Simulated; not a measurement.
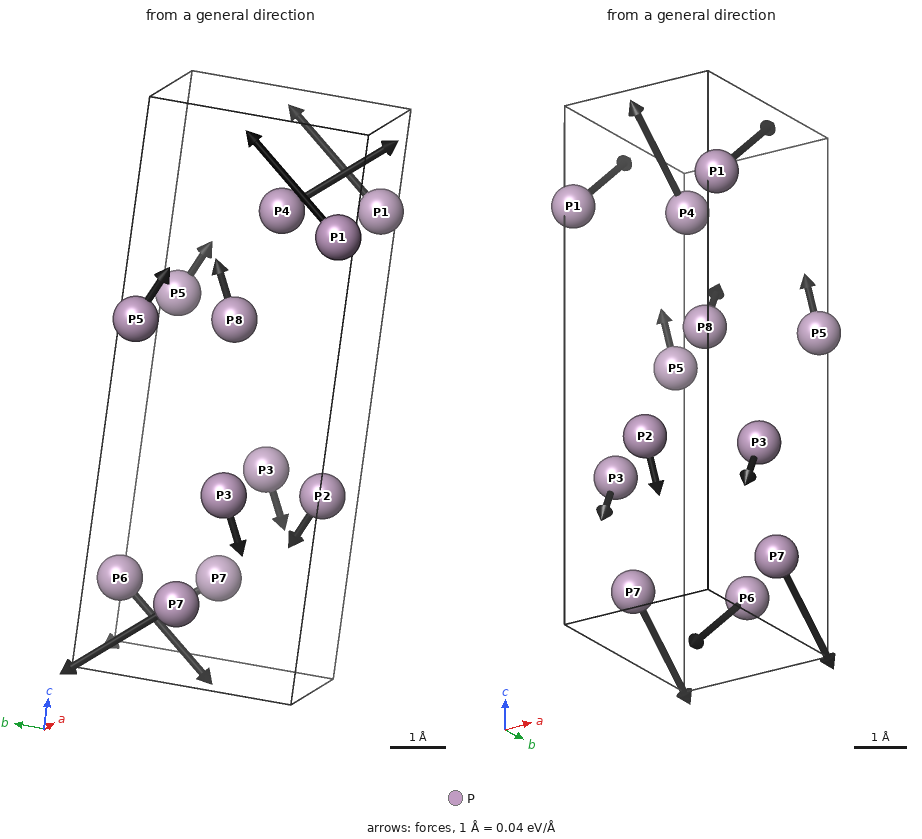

We look at a spheres-only model of the crystal from two general directions. The frame is the simulation cell; atoms at its boundary are shown with their periodic copies. The arrows are the computed forces on the atoms.

System: P. Electronic-structure method: DFT PBEsol, scalar-relativistic, plane waves, PAW. Parameters: plane-wave cutoff 420 eV, a 14×11×5 k-point grid, Gaussian smearing of 0.15 eV, no spin polarisation.

Q: Are the atoms in equilibrium?

A: No. The atoms still feel forces of up to about 0.089 eV/Å, above a usual threshold of 0.01 to 0.03 eV/Å.

Q: Which atom has the biggest force on it?

A: P1, P4, P6 and P7, about 0.089 eV/Å.

Provenance: a structure as deposited in the Crystallography Open Database. The crystal was then opened or pressed together across a cut. It was run through an electronic-structure code as a DFT input.

The PBEsol single point behind this (8 atoms in its input) took 40 s on 2 threads of Intel Xeon at 2.7 GHz, with a peak memory of 0.71 GiB. The host was shared with other jobs. The program was a development build.
